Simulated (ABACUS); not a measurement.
## Electronic-structure run, with input and output: SnS (part 3 of 3)

Continued. System: SnS (Pnma, 8 atoms in the cell). Method: Kohn-Sham DFT of a periodic cell, LDA, PseudoDojo NC SR 0.4.1 LDA stringent, no spin polarisation (ABACUS 3.10.1); cutoff 1401.39 eV, 2×6×5 k-mesh, fermi-dirac of 0.05 eV. The structure derives from an entry of the Crystallography Open Database.

Geometry of the input (Å; fractional positions):
```
11.2000  0.0000  0.0000
0.0000  3.9870  0.0000
0.0000  0.0000  4.3340
Sn 0.8806  0.7500  0.8802
Sn 0.1194  0.2500  0.1198
Sn 0.6194  0.2500  0.3802
Sn 0.3806  0.7500  0.6198
S  0.1492  0.7500  0.5207
S  0.8508  0.2500  0.4793
S  0.3508  0.2500  0.0207
S  0.6492  0.7500  0.9793
```

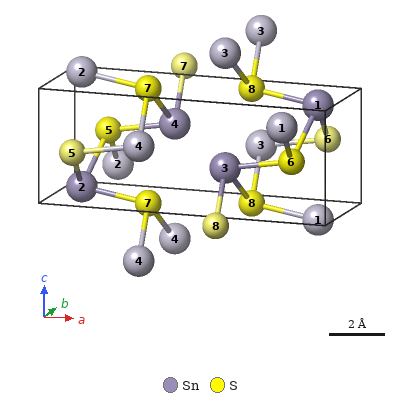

Figure 1. The structure (ball-and-stick view of the cell of the calculation, seen slightly off an axis; neighbours outside the cell are drawn fainter; atoms are numbered from 1 in the order of the input). An atom can appear more than once, as a periodic image.

What the program printed, continued
```
      49        6.21237      0.0333333
      50        6.21237      0.0333333
      51        6.97803      0.0333333
      52        6.97803      0.0333333
      53        7.15159      0.0333333
      54        7.15159      0.0333333
      55        8.61966      0.0333333
      56        8.61966      0.0333333
      57        11.8078    6.43030e-22
      58        11.8078    6.43030e-22
      59        11.8447    3.07753e-22
      60        11.8447    3.07753e-22
      61        13.1992    5.27758e-34
      62        13.1992    5.27758e-34
      63        13.2208    3.42904e-34
      64        13.2208    3.42904e-34
      65        14.1838    1.48293e-42
      66        14.1838    1.48293e-42
      67        15.1234    1.02122e-50
      68        15.1234    1.02122e-50
      69        15.1343    8.22293e-51
      70        15.1343    8.22293e-51
      71        16.3206    4.08015e-61
      72        16.3206    4.08015e-61
      73        17.0520    1.81093e-67
      74        17.0520    1.81093e-67

 3/24 kpoint (Cartesian) = 0.0000 0.041803 0.0000 (5755 pws)
       1       -119.569      0.0666667
       2       -119.569      0.0666667
       3       -119.569      0.0666667
       4       -119.569      0.0666667
       5       -75.4956      0.0666667
       6       -75.4956      0.0666667
       7       -75.4956      0.0666667
       8       -75.4956      0.0666667
       9       -75.4894      0.0666667
      10       -75.4894      0.0666667
      11       -75.4892      0.0666667
      12       -75.4892      0.0666667
      13       -75.4500      0.0666667
      14       -75.4500      0.0666667
      15       -75.4495      0.0666667
      16       -75.4495      0.0666667
      17       -11.9194      0.0666667
      18       -11.9031      0.0666667
      19       -11.8958      0.0666667
      20       -11.8942      0.0666667
      21       -11.8916      0.0666667
      22       -11.8889      0.0666667
      23       -11.8863      0.0666667
      24       -11.8855      0.0666667
      25       -11.8803      0.0666667
      26       -11.8795      0.0666667
      27       -11.8725      0.0666667
      28       -11.8713      0.0666667
      29       -11.8626      0.0666667
      30       -11.8590      0.0666667
      31       -11.8386      0.0666667
      32       -11.8334      0.0666667
      33       -11.8288      0.0666667
      34       -11.8211      0.0666667
      35       -11.8187      0.0666667
      36       -11.8086      0.0666667
      37       -4.39453      0.0666667
      38       -4.08057      0.0666667
      39       -3.19548      0.0666667
      40       -2.75131      0.0666667
      41        1.68986      0.0666667
      42        2.56713      0.0666667
      43        3.58278      0.0666667
      44        3.67728      0.0666667
      45        4.32200      0.0666667
      46        5.61717      0.0666667
      47        5.80864      0.0666667
      48        6.04970      0.0666667
      49        6.13786      0.0666667
      50        6.21531      0.0666667
      51        7.07104      0.0666667
      52        7.21853      0.0666667
      53        7.38283      0.0666667
      54        8.45395      0.0666667
      55        8.52314      0.0666667
      56        8.58135      0.0666667
      57        10.3003    1.59754e-08
      58        11.2077    2.09658e-16
      59        12.1542    1.26057e-24
      60        12.3202    4.55428e-26
      61        12.4656    2.48592e-27
      62        12.5746    2.81141e-28
      63        13.2086    8.75777e-34
      64        13.2330    5.37664e-34
      65        13.5378    1.20956e-36
      66        14.6114    5.72723e-46
      67        14.6697    1.78173e-46
      68        14.8775    2.79571e-48
      69        15.0300    1.32267e-49
      70        15.3422    2.56812e-52
      71        15.8490    1.01841e-56
      72        15.8794    5.54714e-57
      73        16.0392    2.27070e-58
      74        17.4702    8.43912e-71

 4/24 kpoint (Cartesian) = 0.044643 0.041803 0.0000 (5768 pws)
       1       -119.569      0.0666667
       2       -119.569      0.0666667
       3       -119.569      0.0666667
       4       -119.569      0.0666667
       5       -75.4956      0.0666667
       6       -75.4956      0.0666667
       7       -75.4956      0.0666667
       8       -75.4956      0.0666667
       9       -75.4894      0.0666667
      10       -75.4894      0.0666667
      11       -75.4892      0.0666667
      12       -75.4892      0.0666667
      13       -75.4500      0.0666667
      14       -75.4500      0.0666667
      15       -75.4495      0.0666667
      16       -75.4495      0.0666667
      17       -11.9130      0.0666667
      18       -11.9130      0.0666667
      19       -11.8937      0.0666667
      20       -11.8937      0.0666667
      21       -11.8906      0.0666667
      22       -11.8906      0.0666667
      23       -11.8849      0.0666667
      24       -11.8849      0.0666667
      25       -11.8769      0.0666667
      26       -11.8769      0.0666667
      27       -11.8753      0.0666667
      28       -11.8753      0.0666667
      29       -11.8612      0.0666667
      30       -11.8612      0.0666667
      31       -11.8358      0.0666667
      32       -11.8358      0.0666667
      33       -11.8249      0.0666667
      34       -11.8249      0.0666667
      35       -11.8131      0.0666667
      36       -11.8131      0.0666667
      37       -4.26413      0.0666667
      38       -4.26413      0.0666667
      39       -2.94621      0.0666667
      40       -2.94621      0.0666667
      41        1.98840      0.0666667
      42        1.98840      0.0666667
      43        3.75320      0.0666667
      44        3.75320      0.0666667
      45        5.03204      0.0666667
      46        5.03204      0.0666667
      47        5.80546      0.0666667
      48        5.80546      0.0666667
      49        6.45661      0.0666667
      50        6.45661      0.0666667
      51        7.04303      0.0666667
      52        7.04303      0.0666667
      53        7.41075      0.0666667
      54        7.41075      0.0666667
      55        8.66648      0.0666667
      56        8.66648      0.0666667
      57        11.6183    5.68828e-20
      58        11.6183    5.68828e-20
      59        12.0656    7.41570e-24
      60        12.0656    7.41570e-24
      61        12.4559    3.01873e-27
      62        12.4559    3.01873e-27
      63        12.9075    3.61373e-31
      64        12.9075    3.61373e-31
      65        14.2203    1.42913e-42
      66        14.2203    1.42913e-42
      67        14.5690    1.33722e-45
      68        14.5690    1.33722e-45
      69        15.0736    5.53100e-50
      70        15.0736    5.53100e-50
      71        15.7214    1.30663e-55
      72        15.7214    1.30663e-55
      73        16.4786    3.46445e-62
      74        16.4786    3.46445e-62

 5/24 kpoint (Cartesian) = 0.0000 0.083605 0.0000 (5748 pws)
       1       -119.569      0.0666667
       2       -119.569      0.0666667
       3       -119.569      0.0666667
       4       -119.569      0.0666667
       5       -75.4956      0.0666667
       6       -75.4956      0.0666667
       7       -75.4956      0.0666667
       8       -75.4956      0.0666667
       9       -75.4894      0.0666667
      10       -75.4894      0.0666667
      11       -75.4893      0.0666667
      12       -75.4893      0.0666667
      13       -75.4499      0.0666667
      14       -75.4499      0.0666667
      15       -75.4496      0.0666667
      16       -75.4496      0.0666667
      17       -11.9082      0.0666667
      18       -11.9046      0.0666667
      19       -11.9037      0.0666667
      20       -11.9018      0.0666667
      21       -11.8897      0.0666667
      22       -11.8830      0.0666667
      23       -11.8815      0.0666667
      24       -11.8813      0.0666667
      25       -11.8784      0.0666667
      26       -11.8774      0.0666667
      27       -11.8740      0.0666667
      28       -11.8662      0.0666667
      29       -11.8615      0.0666667
      30       -11.8537      0.0666667
      31       -11.8438      0.0666667
      32       -11.8410      0.0666667
      33       -11.8257      0.0666667
      34       -11.8176      0.0666667
      35       -11.8154      0.0666667
      36       -11.8118      0.0666667
      37       -3.91217      0.0666667
      38       -3.66871      0.0666667
      39       -3.06951      0.0666667
      40       -2.85434      0.0666667
      41        1.28987      0.0666667
      42        1.99108      0.0666667
      43        2.33795      0.0666667
      44        2.84222      0.0666667
      45        4.70661      0.0666667
      46        5.86746      0.0666667
      47        6.23724      0.0666667
      48        6.36672      0.0666667
      49        6.37615      0.0666667
      50        6.55188      0.0666667
      51        7.17563      0.0666667
      52        7.34325      0.0666667
      53        7.76812      0.0666667
      54        8.30642      0.0666667
      55        8.34125      0.0666667
      56        9.00919      0.0666650
      57        9.93438    2.40728e-05
      58        10.8464    2.88601e-13
      59        11.1028    1.70853e-15
      60        11.1736    4.14871e-16
      61        11.5353    2.99374e-19
      62        11.9847    3.74197e-23
      63        12.2539    1.71797e-25
      64        12.8109    2.49041e-30
      65        13.2539    3.53842e-34
      66        13.7364    2.27832e-38
      67        13.8734    1.47177e-39
      68        14.4181    2.73391e-44
      69        15.6749    3.31372e-55
      70        16.4005    1.65190e-61
      71        16.4184    1.15367e-61
      72        16.8150    4.14483e-65
      73        17.2987    2.60512e-69
      74        17.5869    8.18357e-72

 6/24 kpoint (Cartesian) = 0.044643 0.083605 0.0000 (5771 pws)
       1       -119.569      0.0666667
       2       -119.569      0.0666667
       3       -119.569      0.0666667
       4       -119.569      0.0666667
       5       -75.4956      0.0666667
       6       -75.4956      0.0666667
       7       -75.4956      0.0666667
       8       -75.4956      0.0666667
       9       -75.4894      0.0666667
      10       -75.4894      0.0666667
      11       -75.4893      0.0666667
      12       -75.4893      0.0666667
      13       -75.4499      0.0666667
      14       -75.4499      0.0666667
      15       -75.4496      0.0666667
      16       -75.4496      0.0666667
      17       -11.9076      0.0666667
      18       -11.9076      0.0666667
      19       -11.9016      0.0666667
      20       -11.9016      0.0666667
      21       -11.8864      0.0666667
      22       -11.8864      0.0666667
      23       -11.8813      0.0666667
      24       -11.8813      0.0666667
      25       -11.8784      0.0666667
      26       -11.8784      0.0666667
      27       -11.8706      0.0666667
      28       -11.8706      0.0666667
      29       -11.8566      0.0666667
      30       -11.8566      0.0666667
      31       -11.8427      0.0666667
      32       -11.8427      0.0666667
      33       -11.8216      0.0666667
      34       -11.8216      0.0666667
      35       -11.8133      0.0666667
      36       -11.8133      0.0666667
      37       -3.80889      0.0666667
      38       -3.80889      0.0666667
      39       -2.94201      0.0666667
      40       -2.94201      0.0666667
      41        1.57172      0.0666667
      42        1.57172      0.0666667
      43        2.58179      0.0666667
      44        2.58179      0.0666667
      45        5.50504      0.0666667
      46        5.50504      0.0666667
      47        6.07734      0.0666667
      48        6.07734      0.0666667
      49        6.80983      0.0666667
      50        6.80983      0.0666667
      51        7.08658      0.0666667
      52        7.08658      0.0666667
      53        7.65843      0.0666667
      54        7.65843      0.0666667
      55        8.66396      0.0666667
      56        8.66396      0.0666667
      57        10.4920    3.45395e-10
      58        10.4920    3.45395e-10
      59        11.5246    3.70927e-19
      60        11.5246    3.70927e-19
      61        12.1242    2.29599e-24
      62        12.1242    2.29599e-24
      63        12.6587    5.23552e-29
      64        12.6587    5.23552e-29
      65        12.8872    5.42169e-31
      66        12.8872    5.42169e-31
      67        13.7383    2.19558e-38
      68        13.7383    2.19558e-38
      69        16.2332    4.68943e-60
      70        16.2332    4.68943e-60
      71        16.6167    2.18803e-63
      72        16.6167    2.18803e-63
      73        17.3286    1.43265e-69
      74        17.3286    1.43265e-69

[... levels at 18 further k points ...]

------------------------------------------------------------------------------------------
 TOTAL-FORCE (eV/Angstrom)
------------------------------------------------------------------------------------------
                       Sn1        -0.0417415318         0.0000000000        -0.0436747459
                       Sn2         0.0417415318         0.0000000000         0.0436747459
                       Sn3         0.0417415318         0.0000000000        -0.0436747459
                       Sn4        -0.0417415318         0.0000000000         0.0436747459
                        S1        -0.0090710179         0.0000000000        -0.0359123553
                        S2         0.0090710179         0.0000000000         0.0359123553
                        S3         0.0090710179         0.0000000000        -0.0359123553
                        S4        -0.0090710179         0.0000000000         0.0359123553
------------------------------------------------------------------------------------------

----------------------------------------------------------------
 TOTAL-STRESS (KBAR)
----------------------------------------------------------------
       -20.1466652161         0.0000000000         0.0000000000
         0.0000000000       -23.4329013898         0.0000000000
         0.0000000000         0.0000000000       -24.0228817977
----------------------------------------------------------------
 TOTAL-PRESSURE: -22.534149 KBAR

 --------------------------------------------
 !FINAL_ETOT_IS -25315.0389380638844159 eV
 --------------------------------------------
```

Standard output
```
ABACUS v3.10.1

               Atomic-orbital Based Ab-initio Computation at UStc

 ,Local thread limit: 256

 dft_functional readin is: pz
 dft_functional in pseudopot file is: SLAPWNOGXNOGC
 Please make sure this is what you need
 dft_functional readin is: pz
 dft_functional in pseudopot file is: SLAPWNOGXNOGC
 Please make sure this is what you need

%%%%%%%%%%%%%%%%%%%%%%%%%%%%%%%%%%%%%%%%%%%%%%%%%%%%%%%%%%%%%%%%%%%%%%%%%%%%%%%%%%%%%%%%%%%%%%%%%%%%%%%%%
 Warning: the number of valence electrons in pseudopotential > 4 for Sn: [Kr] 4d10 5s2 5p2
 Pseudopotentials with additional electrons can yield (more) accurate outcomes, but may be less efficient.
 If you're confident that your chosen pseudopotential is appropriate, you can safely ignore this warning.
%%%%%%%%%%%%%%%%%%%%%%%%%%%%%%%%%%%%%%%%%%%%%%%%%%%%%%%%%%%%%%%%%%%%%%%%%%%%%%%%%%%%%%%%%%%%%%%%%%%%%%%%%

 UNIFORM GRID DIM        : 144 * 50 * 54
 UNIFORM GRID DIM(BIG)   : 144 * 50 * 54
 ---------------------------------------------------------
 Self-consistent calculations for electrons
 ---------------------------------------------------------
 SPIN    KPOINTS         PROCESSORS  THREADS
 1       24              4           4
 ---------------------------------------------------------
 Use plane wave basis
 ---------------------------------------------------------
 ELEMENT NATOM       XC
 Sn      4
 S       4
 ---------------------------------------------------------
 Initial plane wave basis and FFT box
 ---------------------------------------------------------
 -------------------------------------------
 SELF-CONSISTENT :
 -------------------------------------------
 START CHARGE      : atomic
 ITER       ETOT/eV          EDIFF/eV         DRHO     TIME/s
 DA1     -2.53134233e+04   0.00000000e+00   3.5920e-01  88.24
 DA2     -2.53147164e+04  -1.29318688e+00   1.0882e-01  46.45
 DA3     -2.53150329e+04  -3.16460019e-01   2.5104e-03  54.92
 DA4     -2.53150386e+04  -5.67404652e-03   1.1799e-04  43.08
 DA5     -2.53150389e+04  -3.37523481e-04   5.1416e-06  66.64
 DA6     -2.53150389e+04  -1.51887729e-05   7.8107e-07  82.18
 DA7     -2.53150389e+04  -2.44718072e-06   3.8329e-08  80.12
 DA8     -2.53150389e+04  -8.79473165e-08   8.2496e-10  78.89
----------------------------------------------------------------
 TOTAL-STRESS (KBAR)
----------------------------------------------------------------
       -20.1466652161         0.0000000000         0.0000000000
         0.0000000000       -23.4329013898         0.0000000000
         0.0000000000         0.0000000000       -24.0228817977
----------------------------------------------------------------
 TOTAL-PRESSURE: -22.534149 KBAR
```

Key numbers

| quantity | value |
| --- | --- |
| outcome | converged |
| space group (tolerance 0.01 Å) | Pnma (62) |
| electrons treated | 112 |
| free energy | −25315.0389 eV |
| Fermi energy | 9.538 eV |
| gap on the k-point mesh | 0.81 eV |
| pressure | −2.25 GPa |
| largest force (length of the vector) | 0.060 eV/Å |
| hardware | 4 threads of AMD EPYC (Zen 3), 200 GiB of memory available, shared host |
| wall time | 9.8 min (CPU time 39 min) |
| peak memory | 1.3 GiB |
